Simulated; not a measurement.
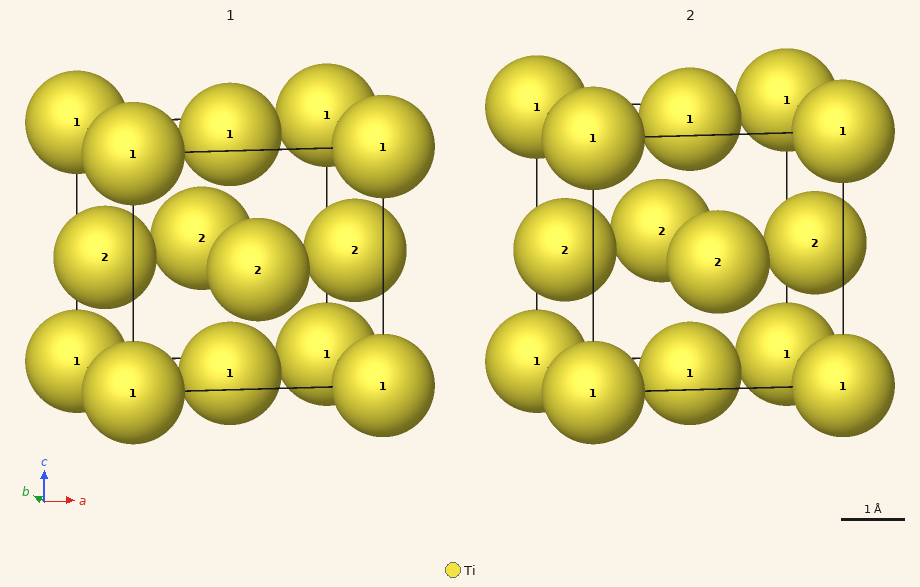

Two geometries of crystalline Ti (set up in Fm-3m): one is the relaxed structure, the other was perturbed away from it. The picture is a spheres-only view of the conventional cell (2 times the calculation's cell), seen slightly off an axis. Lengths and directions refer to the drawn axes.

Level of theory: DFT PBE, scalar-relativistic, plane waves, PAW. Settings: plane-wave cutoff 420 eV; k-point mesh 18 × 18 × 12; occupations gaussian; smearing width 0.1 eV; no spin polarisation.

**Which is the distorted one, and what does the distortion cost?**

Structure 1 is the perturbed one. Strain along c alone, −6.0 %, is applied. Symmetry leaves the atoms no freedom, so this is a single point. Near-neighbour distances before and after: Ti–Ti 2.908 → 2.822 to 2.908 Å. The space group (tolerance 0.01 Å) goes from Fm-3m (No. 225) to I4/mmm (No. 139). Energy change: +27.9 meV per atom. Pressure: 0.0 GPa before, 7.4 GPa after. The principal stresses (compression positive) are 8.8 GPa along c and 6.6 GPa across it. All forces vanish by symmetry.

Time and hardware: of two of the runs behind this (PBE single point; inputs of 2 atoms), the shorter needed 7.1 s of wall time and the longer 8.1 s, on one thread of AMD EPYC 7R43 (Zen 3). The hosts were shared with other jobs. The program was a development build.
